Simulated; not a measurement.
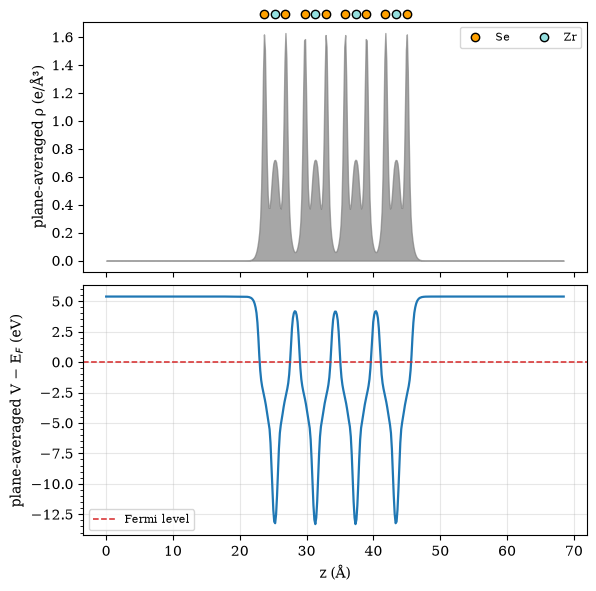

*ZrSe2 (slab). Plane average of the electrostatic potential (local pseudopotential plus Hartree) felt by an electron and of the valence pseudo-density across the slab. Circles mark the heights of the atoms.*

All numbers below come from DFT PBE+D3(BJ), scalar-relativistic, plane waves, PAW.

The density is the valence pseudo-density of a PAW calculation; it isn't the true density close to the nuclei.

### How far above the Fermi level of the calculation is the vacuum level?

5.4 eV.

### What are the slab's thickness and the vacuum gap?

The outermost nuclei are 21.3 Å apart, in 12 atomic planes; the rest of the cell's height, 47.3 Å, is vacuum.

Run time: a run of the PBE+D3(BJ) cell relaxation behind this (12 atoms in its input) needed 68 s of wall time on 8 threads of Arm Neoverse V1, with a peak memory of 4.2 GiB. The host was shared with other jobs. The program was a development build.
